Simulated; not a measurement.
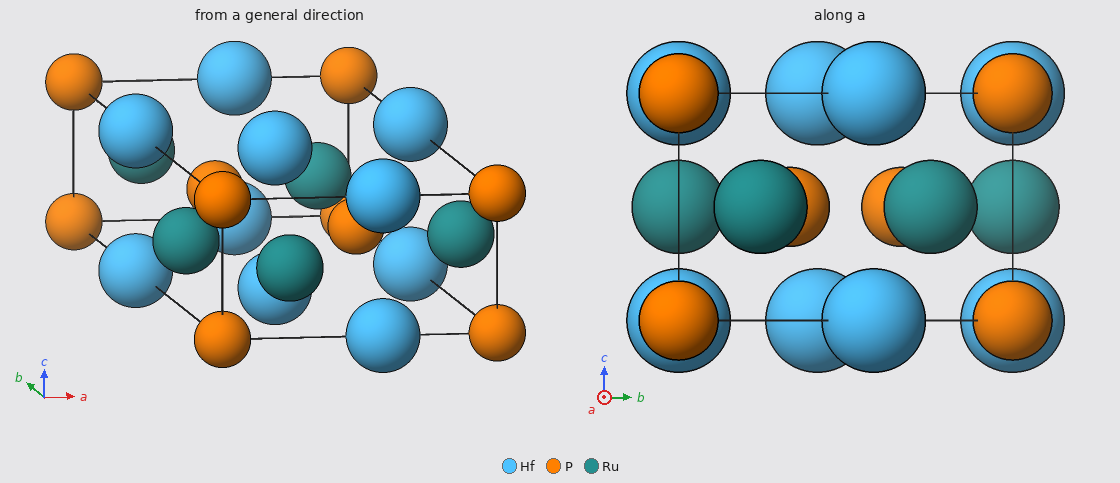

A spheres-only rendering, viewed from a general direction and along the a axis. The edges of the conventional unit cell are marked.

Formula?

Answer. HfPRu. The cell holds 3 Hf, 3 P, 3 Ru, counting shared atoms by their share.

To which lattice type does it belong?

Answer. Primitive hexagonal.

Give the space group.

Answer. P-62m (No. 189), with Hf on 3f, P on 2d, P on 1a and Ru on 3g.

The structure comes from a structure listed in the Materials Project. It was relaxed at fixed volume with DFT PBEsol, scalar-relativistic, plane waves, PAW.

At this level of theory the run's own cell isn't at rest (stretched, at -7 GPa), so its distances can differ from those at equilibrium, the more so the softer the solid.

Run time: a run of the PBEsol fixed-volume relaxation behind this (9 atoms in its input) needed 1.8 min on 2 threads of Arm Neoverse V2, with a peak memory of 0.68 GiB. The host was shared, so the time is rough. The program was a development build.
